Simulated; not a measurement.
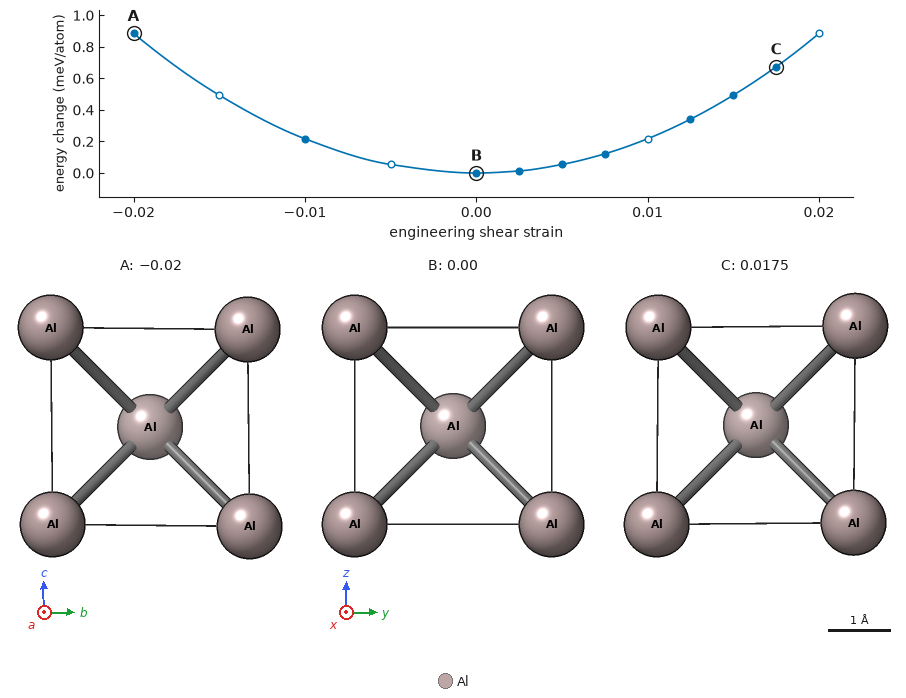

Energy scan for solid Al (Im-3m), in which the cell is strained in shear in the yz plane, with the atoms kept at their fractional coordinates. x, y and z are the Cartesian axes of the input. The lettered frames are marked on the plot. Hollow markers are points alike by symmetry, not computed again. Style: ball-and-stick. Shown: the conventional cell (2 times the calculation's cell), along the a axis. Lengths and directions refer to the drawn axes.

Level of theory: DFT PBE, scalar-relativistic, plane waves, PAW. (plane-wave cutoff 420 eV; k-point mesh 20 × 20 × 20; occupations gaussian; smearing width 0.15 eV; no spin polarisation). Energies (free energies at the smearing named) are counted from the cell as listed in its source, which wasn't relaxed.

**Describe the profile.**

Of the computed points the lowest is at the strain 0.00, 0.00 meV/atom. At the ends of the scan the energy is 0.88 meV/atom (−0.02) and 0.88 meV/atom (0.02). The unrelaxed reference is under a pressure of 3.8 GPa. The distortion takes the space group from Im-3m to Fmmm. At the strain −0.02 the cell of the drawing goes α 90.0° → 91.1°.

Cost: 9 of the runs behind this (PBE single point) took 1 to 4.5 s of wall time each (median 4.2 s), on one thread (processor not recorded). The program was a development build.
